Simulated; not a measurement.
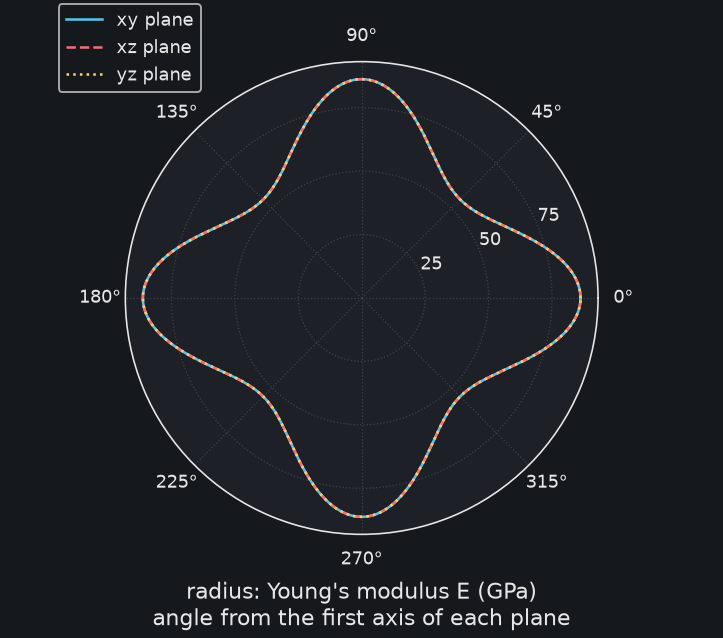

Plotted: Young's modulus as a function of direction in the xy, xz and yz planes.

Computed with an electronic-structure code: plane-wave DFT, no spin polarisation; elastic constants in Voigt order on the axes of the given cell. Level: PBEsol.

### For which of these solids was it computed?
A. CaF₂, Fm-3m (No. 225), 13.6 Å³/atom
B. BaS, Fm-3m (No. 225), 32.6 Å³/atom
C. C, Fd-3m (No. 227), 5.7 Å³/atom

B, BaS: E along x, y, z: 86.3, 86.3, 86.3 GPa. The others give: CaF₂, E along x, y, z: 140, 140, 140 GPa; C, E along x, y, z: 1020, 1020, 1020 GPa.

For C, limits of the calculation: cell stressed by over 3 GPa; pulay correction over one gpa.

Time and hardware: 3 timed runs behind this (PBEsol elastic-constant) took 3.9 to 6.7 s of wall time each, on 2 threads of Arm Neoverse V1 or Intel Xeon at 2.7 GHz. Shared hosts; development build.
